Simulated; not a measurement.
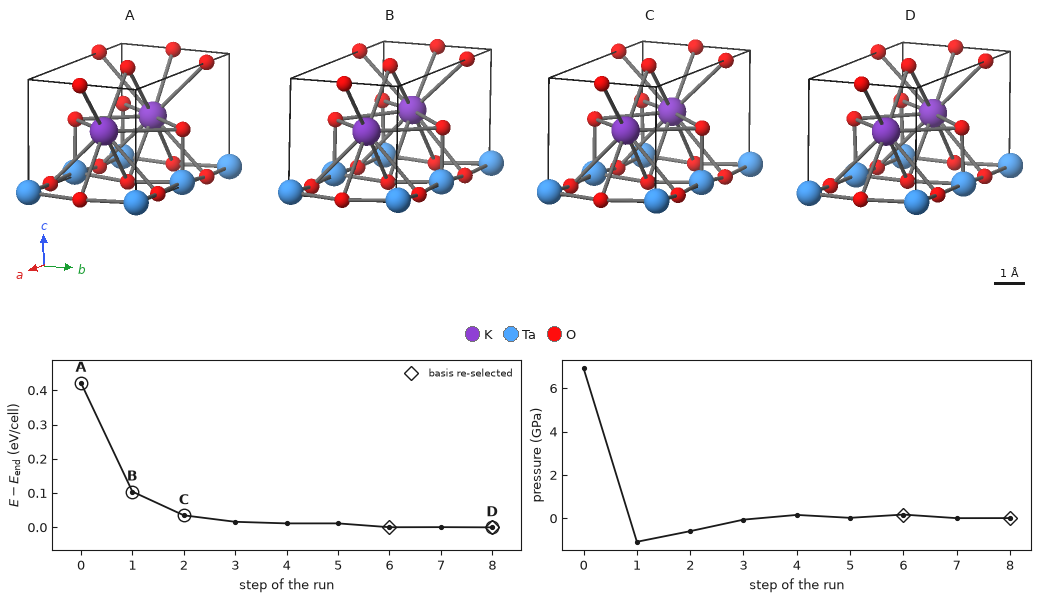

Frames of a relaxation of solid KTaO3 (built on the database structure type), marked on the history of the run. The picture is a ball-and-stick view of the cell of the calculation, seen slightly off an axis.

Case: shaken.

These are results of DFT, PBEsol, plane waves, PAW, not measurements. Settings: plane-wave cutoff 420 eV; k-point mesh 2 × 4 × 4; occupations fermi dirac; smearing width 0.05 eV; no spin polarisation; cell and atoms relaxed; force threshold 0.01 eV/Å; at most 120 steps.

### Describe the path.

After 6 accepted moves (8 points after the start) the energy has fallen by 0.422 eV per cell of the calculation. The largest force component goes from 1.8 to 0.0011 eV/Å. Pressure: 6.91 GPa at the start and 0.01 GPa at the end. The SCF was repeated twice at an unchanged geometry on a basis and grid sized afresh for the cell, which shifted the energy by 11.2 meV per cell of the calculation at most. The largest move relative to the cell is that of an O atom, 0.14 Å roughly along [0 −3 2]. Largest moves by element: O 0.14 Å, Ta 0.11 Å, K 0.07 Å. The drawn cell changes as follows: a 7.907 → 7.978 Å (+0.9 %), b 3.990 → 3.991 Å (0.0 %), c 3.947 → 3.988 Å (+1.0 %), α 91.1° → 90.0°, β 89.9° → 90.0°, γ 90.2° → 90.0°; the volume changes by +2.0 %. Near-neighbour distances that change, for instance: K–Ta 3.281 → 3.444 Å, K–O 2.749 → 2.873 Å, K–O 2.892 → 2.770 Å, O–Ta 1.826 → 1.945 Å. Bond angles that change, for instance: O–Ta–O 169.4° → 175.5°, Ta–O–Ta 169.4° → 175.5°, O–Ta–O 84.3° → 90.1°. The space group (tolerance 0.01 Å) goes from P1 (No. 1) to R3m (No. 160). Energy changes below include the shifts from bases selected anew. From step 0 to 1: a K atom moves most (0.17 Å), volume +3.0 %, energy −0.317 eV per cell of the calculation. From step 1 to 2: a K atom moves most (0.08 Å), volume −0.4 %, energy −69.2 meV per cell of the calculation. From step 2 to 8: a Ta atom moves most (0.09 Å), volume −0.6 %, energy −35.1 meV per cell of the calculation.

```csv
step,"E − E(0), meV/atom","largest force component, eV/Å","pressure, GPa","volume, Å³/atom",note
0,0.00,1.7899,6.91,12.449,
1,-31.74,0.4382,-1.08,12.823,
2,-38.67,0.3233,-0.59,12.778,
3,-40.56,0.0703,-0.06,12.665,
4,-41.02,0.0168,0.16,12.683,
5,-41.02,0.0017,0.03,12.688,
6,-42.15,0.0019,0.18,12.688,"same geometry, new basis"
7,-42.12,0.0011,0.01,12.699,
8,-42.18,0.0011,0.01,12.699,"same geometry, new basis"
```

Run time: the PBEsol relaxation behind this (10 atoms in its input) took 17 s (wall time) on 2 threads of AMD EPYC 9R45 (Zen 5), with a peak memory of 0.45 GiB. Launch command: `dft run input.yaml --threads 2 --pin off --max-ram 2211MiB --backend cpu --events-out ev --progress --plain --runs-dir out`. The host was shared, and the program was a development build.
